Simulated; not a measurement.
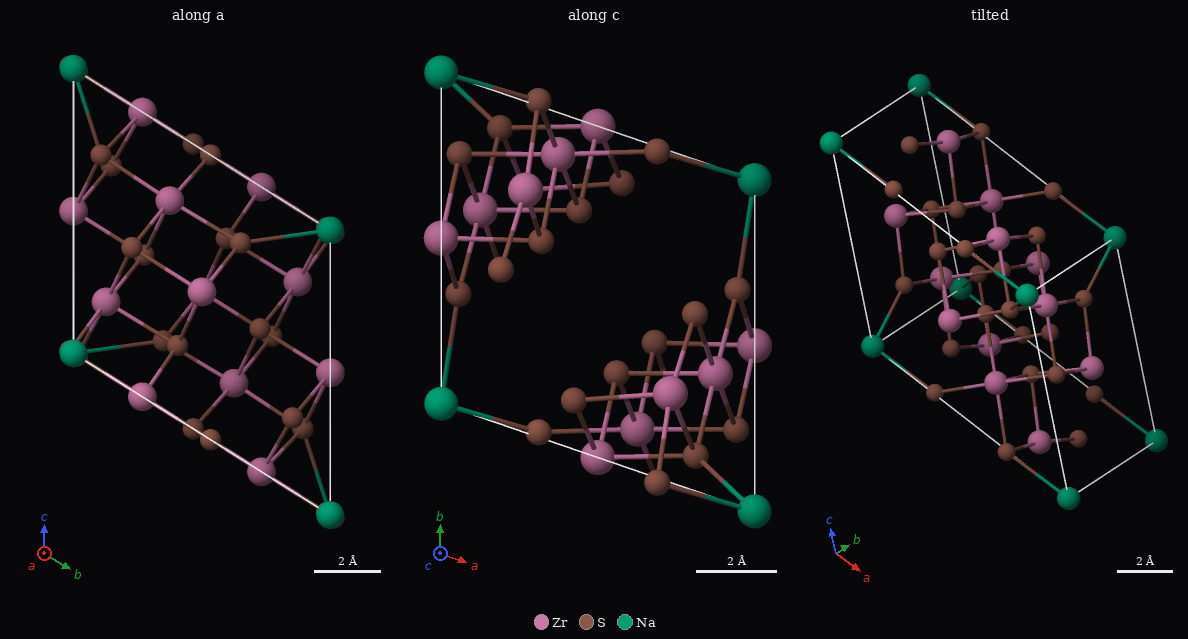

We look at a ball-and-stick model of the crystal along the a axis, along the c axis and slightly off an axis. The edges of the simulation cell are marked. Cell: a = 9.296 Å, b = 9.296 Å, c = 9.750 Å, α = 116.71°, β = 116.71°, γ = 93.27°.

Caption:

This is NaZr$_{8}$S$_{16}$. Content of the cell: 1 Na, 8 Zr, 16 S (Z = 1). Each Zr has six S in a distorted octahedral arrangement at about 2.5 to 2.6 Å. Each Na has six S in a distorted octahedral arrangement at about 2.9 Å. Some metal-metal contacts may not be counted. With all bonds counted the structure is a three-dimensional framework. Leaving out the bonds to Na, what remains is ZrS2 layers parallel to (1-10).

Starting structure: a structure listed in the Materials Project, repeated into a supercell with a point defect put in. Later steps of the study changed the cell or its atoms. The program was used for an electronic-structure calculation on it.

Time and hardware: a run of the PBE path search behind this (25 atoms in its input) took 20 min (wall time) on 4 threads of Intel Xeon Platinum 8259CL (Skylake/Cascade Lake), with a peak memory of 2.6 GiB. The host was shared, and the program was a development build.
